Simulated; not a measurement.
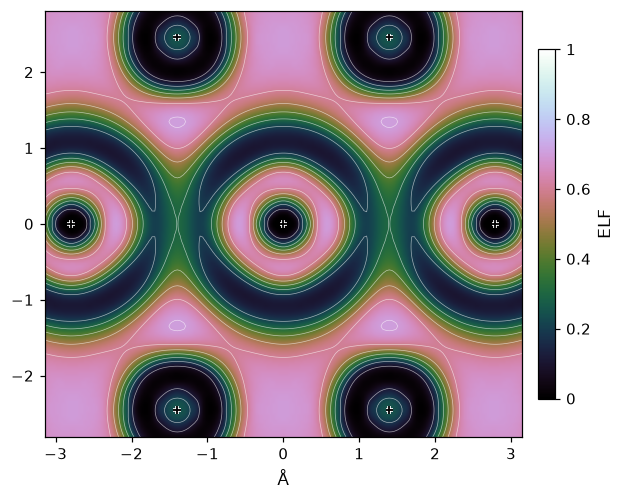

The ELF on a plane through atoms (crosses mark nuclei in the plane).

Method: DFT PBEsol, scalar-relativistic, plane waves, PAW.

Candidates:
A. Ga$_{3}$Sb, a = 4.26 Å, b = 4.26 Å, c = 9.09 Å, α = 90.00°, β = 90.00°, γ = 90.00°. Space group I4/mmm; a cell that goes back to a database of computed crystals (as listed there, or changed since), not necessarily the ambient phase.
B. TiAl, a = 2.79 Å, b = 2.79 Å, c = 4.04 Å, α = 90.00°, β = 90.00°, γ = 90.00°. Space group P4/mmm; a cell that goes back to a database of computed crystals (as listed there, or changed since), not necessarily the ambient phase; computed without spin polarisation.
C. Cu, a = 2.52 Å, b = 2.52 Å, c = 4.12 Å, α = 90.00°, β = 90.00°, γ = 120.00°. Space group P6₃/mmc; computed without spin polarisation.

Question: Which system is this?

Answer: Candidate B: TiAl on the (011) plane of the conventional cell, which holds Ti and Al. Ti–Ti (2.79 Å): the ELF is about 0.30 at the midpoint. Al–Al (2.79 Å): the ELF peaks at about 0.70 between the atoms.

Wall times: PBEsol cell relaxation (2 runs, 2 atoms), 17 to 20 s each; PBEsol single point (4 atoms), 60 s. They ran on one thread of Intel Xeon Platinum 8375C (Ice Lake) or Intel Xeon Platinum 8488C (Sapphire Rapids). This isn't a like-for-like benchmark. The hosts were shared with other jobs. The program was a development build.
